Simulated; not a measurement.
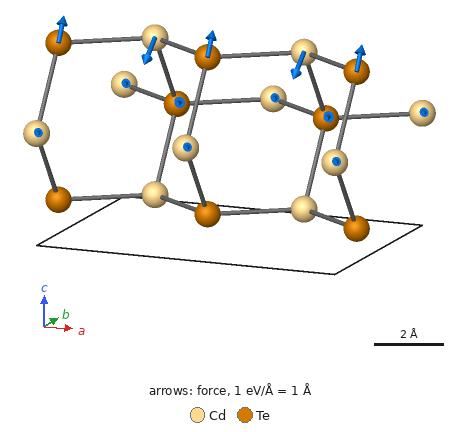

Starting geometry of a slab of composition CdTe (cut from the F-43m phase) with the computed forces as blue arrows. The picture is a ball-and-stick view of the cell of the calculation, outlined in the plane, without the vacuum, seen slightly off an axis.

Case: clean slab, lower planes held. The slab is the (1 1 0) face of CdTe. 4 atoms are held fixed.

Computed with an electronic-structure code, DFT PBE, scalar-relativistic, plane waves, PAW. (plane-wave cutoff 420 eV; k-point mesh 2 × 3 × 1; occupations gaussian; smearing width 0.05 eV; no spin polarisation; dipole correction; atoms relaxed in a fixed cell; force threshold 0.03 eV/Å; at most 70 steps)

> Is this structure relaxed? If not, where do the atoms go?

It isn't relaxed: the largest force vector, on Cd atoms, is 1.04 eV/Å. The final displacements follow the starting forces only in part (cosine between the two patterns 0.79). After 5 geometry steps the energy has fallen by 1.126 eV per cell of the calculation. Largest force component left free by the constraints: 0.82 eV/Å at the start, 0.0094 eV/Å at the end. The largest moves, 0.71 Å, are those of Cd atoms. Largest moves by element: Cd 0.71 Å, Te 0.37 Å. The lattice vectors keep their values. Some distances before and after: Cd–Te 2.865 → 2.910 Å, Cd–Te 2.865 → 2.823 Å, Cd–Te 2.865 → 2.852 Å. Among the angles between lasting bonds that change: Cd–Te–Cd 109.5° → 88.5°, Te–Cd–Te 109.5° → 123.7°, Te–Cd–Te 109.5° → 98.3°. The run took 59 s on 4 threads of Intel(R) Xeon(R) 6975P-C (Granite Rapids), with other jobs on the host, peak memory 2.7 GiB.
